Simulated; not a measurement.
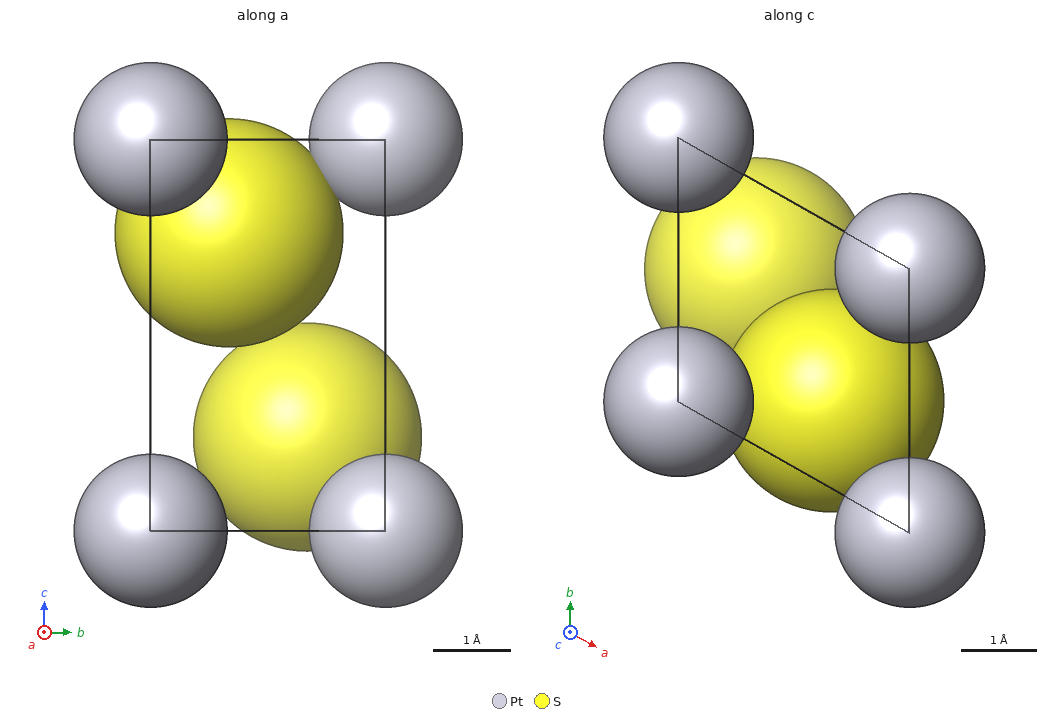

Crystal structure, space-filling style, seen along the a axis and along the c axis. The simulation cell is drawn as a box.

The run was set up as follows:
```yaml
crystal:
  lattice:
    - [3.5526240946, 0.0202499573, 0.0]
    - [-1.7587750698, 3.0665377373, 0.0]
    - [0.0, 0.0, 5.1228306135]
  atoms:
    - { symbol: Pt, position: [0.0, 0.0, 0.0] }
    - { symbol: S, position: [0.3350642376, 0.6666519433, 0.2392567717] }
    - { symbol: S, position: [0.6649357624, 0.3333480567, 0.7607432283] }
kpoints:
  mp_grid: { grid: [12, 12, 6] }
  band_path:
    path:
      - [0.0, 0.0, 0.0]
      - [0.5, 0.0, 0.0]
      - [0.3333333333, 0.3333333333, 0.0]
      - [0.0, 0.0, 0.5]
      - [0.5, 0.0, 0.5]
      - [0.3333333333, 0.3333333333, 0.5]
      - [0.0, 0.25, 0.3333333333]
      - [0.171875, -0.171875, 0.195312]
      - [0.28125, 0.001302, -0.298177]
    npoints: 1
hamiltonian:
  xc: r2scan
scf:
  occupations: { method: fixed }
  n_extra_bands: 4
output:
  forces: true
  stress: true
  eigenvalues: true
```
Run as:
```sh
dft run input.yaml --threads 4 --pin off --max-ram 5529MiB --backend cpu --events-out ev --progress --plain --runs-dir out
```

All computed values are from DFT, r2SCAN, plane waves, PAW. Settings: an energy cutoff of 500 eV, k-points on a 12×12×6 grid, no spin polarisation.

Question: What is the electronic character?

Answer: A semiconductor at this level, with a gap of 0.74 eV, indirect; the smallest direct gap is 1.12 eV.

Question: Under what pressure is the structure?

Answer: The computed pressure is 1.3 GPa (compressed: it would expand).

Starting structure: a structure based on an entry of the Crystallography Open Database. The cell was then strained or its atoms displaced on purpose. It was run through an electronic-structure code as a DFT input.

Cost: the r2SCAN single point behind this (3 atoms in its input) took 13 s of wall time on 4 threads of Intel Xeon Platinum 8488C (Sapphire Rapids), with a peak memory of 0.87 GiB. The host was shared with other jobs. The program was a development build.
